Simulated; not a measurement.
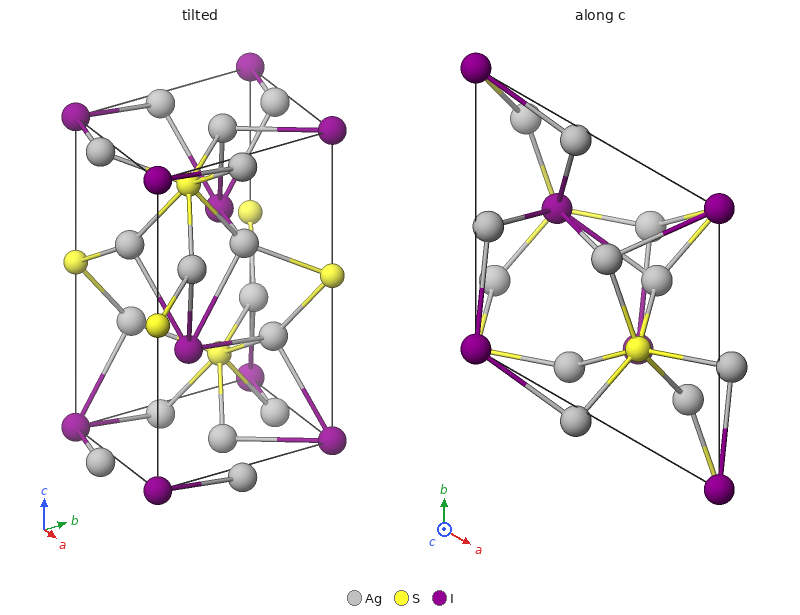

Ball-and-stick representation of a periodic structure, projected slightly off an axis and along the c axis. The edges of the conventional unit cell are marked. Cell: a = 6.97 Å, b = 6.97 Å, c = 8.53 Å, α = 90.00°, β = 90.00°, γ = 120.00°.

Note that this is a structure as deposited in the Crystallography Open Database, scaled to 103.7 % of the listed volume, and that it hasn't been relaxed. It was run through an electronic-structure code as a DFT input.

Q: What can be read from this drawing?

A: The formula is Ag₃SI. The structure has R3 (No. 146) symmetry and a rhombohedral (trigonal R) lattice. Atoms per cell: 15 (9 Ag, 3 S, 3 I). About every S there are six Ag at about 2.6 Å. Each I atom has six Ag at about 3.1 to 3.2 Å around it. Some metal-metal contacts may not be counted. The bonds build a three-dimensional framework.

The numbers come from an electronic-structure code, DFT, PAW plane waves, r2SCAN, using E_cut = 500 eV, k-points about 0.21 Å⁻¹ apart, cold smearing of 0.037 eV, no spin polarisation.

Q: Predict the gap.

A: A semiconductor at this level, with a gap of 1.00 eV on the k-mesh.

Q: State the Bader charges by element.

A: Ag +0.39 e; S -0.76 e; I -0.41 e.

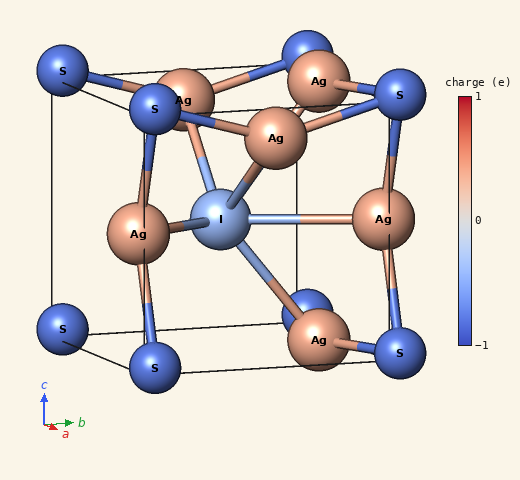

The atoms coloured by those charges. The run's cell of 5 atoms is drawn, so axes and origin can differ from the first picture.

Q: Is this an equilibrium geometry for the method given?

A: No. The largest force is 0.12 eV/Å, on S. The pressure is -0.4 GPa, so the cell would contract.

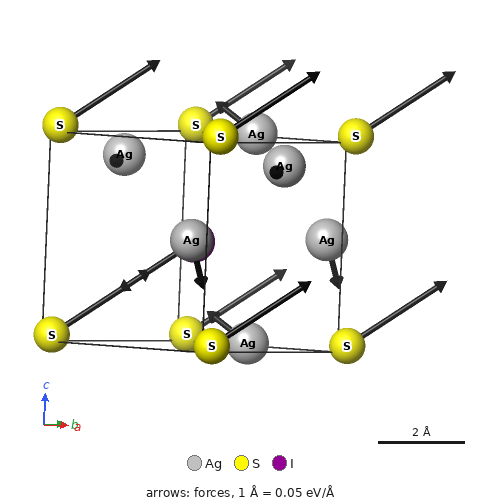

The forces as arrows. The run's cell of 5 atoms is drawn, so axes and origin can differ from the first picture.

Run time: the run behind this (5 atoms in its input) took 1.8 min (wall time) on one thread of Intel Xeon 6975P-C (Granite Rapids), with a peak memory of 0.97 GiB. The command was `dft run input.yaml --threads 1 --pin off --max-ram 2560MiB --backend cpu --events-out ev --progress --plain --runs-dir out`. The host was shared, and the program was a development build.
